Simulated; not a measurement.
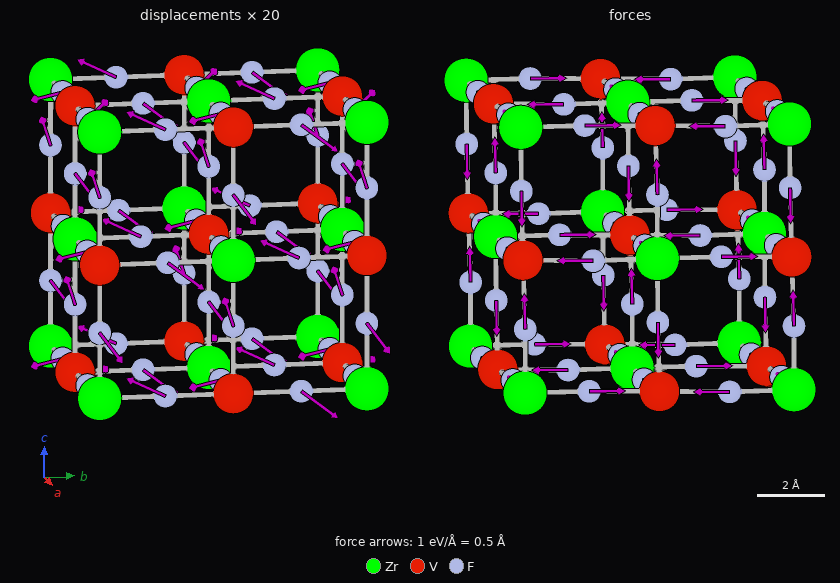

Left: crystalline ZrVF$_{6}$ (set up in Fm-3m) in its unrelaxed database cell, with purple arrows for the displacements applied to it (without the part that the change of the cell carries along). Right: the displaced structure with the computed forces. Besides, the cell is strained by −3.8 % along [1 −1 −1] and +2.2 % across it (volume +0.5 %). Style: ball-and-stick. Shown: the conventional cell (4 times the calculation's cell), slightly off an axis. Lengths and directions refer to the drawn axes.

All numbers below come from DFT PBE, scalar-relativistic, plane waves, PAW. (plane-wave cutoff 420 eV; k-point mesh 6 × 6 × 6; occupations gaussian; smearing width 0.02 eV; collinear spin)

Q: Describe the distortion and the response.

A: The F atoms are displaced by 0.07 Å relative to the cell. No relaxation follows. The energy rises by 58.8 meV per atom. Pressure: 3.7 GPa before, 7.4 GPa after. The principal stresses (compression positive) are 8.2 GPa along [1 −1 −1] and 7.0 GPa across it. The largest forces, 2.3 eV/Å, act on 6 F atoms of the calculation's cell. The forces mostly point back along the displacements (cosine −0.78). The absolute magnetisation stays at 3.07 μB per cell. The gap on the k-mesh goes from 1.36 to 1.66 eV. Some distances before and after: F–V 2.065 → 2.125 Å, F–Zr 1.996 → 1.946 Å. The space group (tolerance 0.01 Å) goes from Fm-3m (No. 225) to R32 (No. 155).

Cost: of two timed runs behind this (PBE single point; inputs of 8 atoms), the shorter took 20 s of wall time and the longer 66 s, on one thread of Arm Neoverse V1. Launch command: `dft run input.yaml --threads 1 --pin off --max-ram 2560MiB --backend cpu --events-out ev --progress --plain --runs-dir out`. The hosts were shared, so the times are rough. The program was a development build.
